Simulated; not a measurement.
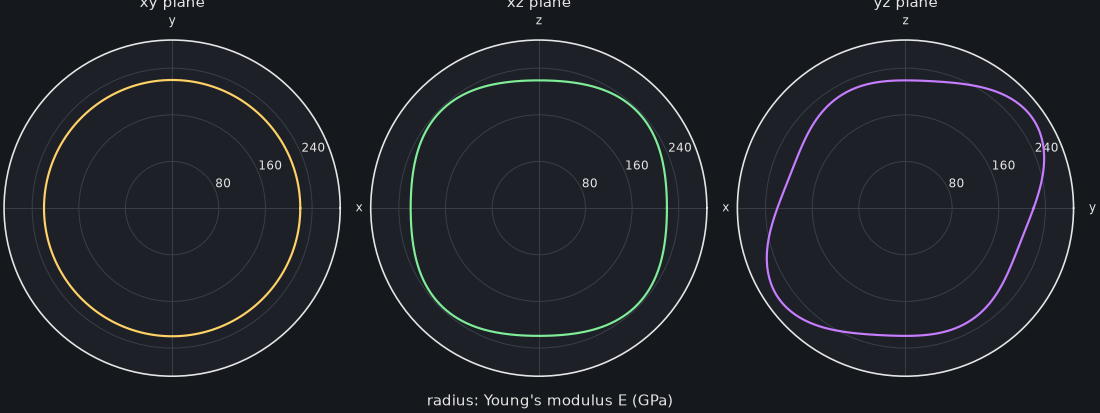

The figure shows the Young's modulus as a function of direction in the xy, xz and yz planes.

How it was computed, with an electronic-structure code: elastic stress-strain coefficients at zero temperature from small strains of the given cell, Voigt order xx yy zz yz xz xy, Cartesian axes of the cell vectors; plane waves with PAW datasets, Γ-centred k mesh. Level: PBEsol, no spin polarisation.

### For which of these solids was it computed?
A. Ti₂O₃, R-3c (No. 167), 10.2 Å³/atom, ions relaxed
B. GeSb₄Te₄, P-3m1 (No. 164), 29.7 Å³/atom, ions relaxed
C. Si₇Ge, P-43m (No. 215), 20.3 Å³/atom, ions clamped

A, Ti₂O₃: E along x, y, z: 220, 220, 219 GPa. The others give: Si₇Ge, E along x, y, z: 118, 118, 118 GPa; GeSb₄Te₄, E along x, y, z: 49.4, 49.4, 36.5 GPa.

For GeSb₄Te₄, limits of the calculation: metal sensitive to the k mesh.

For Si₇Ge, limits of the calculation: a crossing between the sampled k points may be missed.

For Ti₂O₃, limits of the calculation: metal sensitive to the k mesh; no spin polarisation, a magnetic state may lie lower.

Cost: 3 timed runs behind this (PBEsol elastic-constant; inputs of 8 to 10 atoms) needed 61 s to 11 min of wall time each, on 4 threads of AMD EPYC 9R45 (Zen 5) or Intel Xeon 6975P-C (Granite Rapids). The hosts were shared, and the program was a development build.
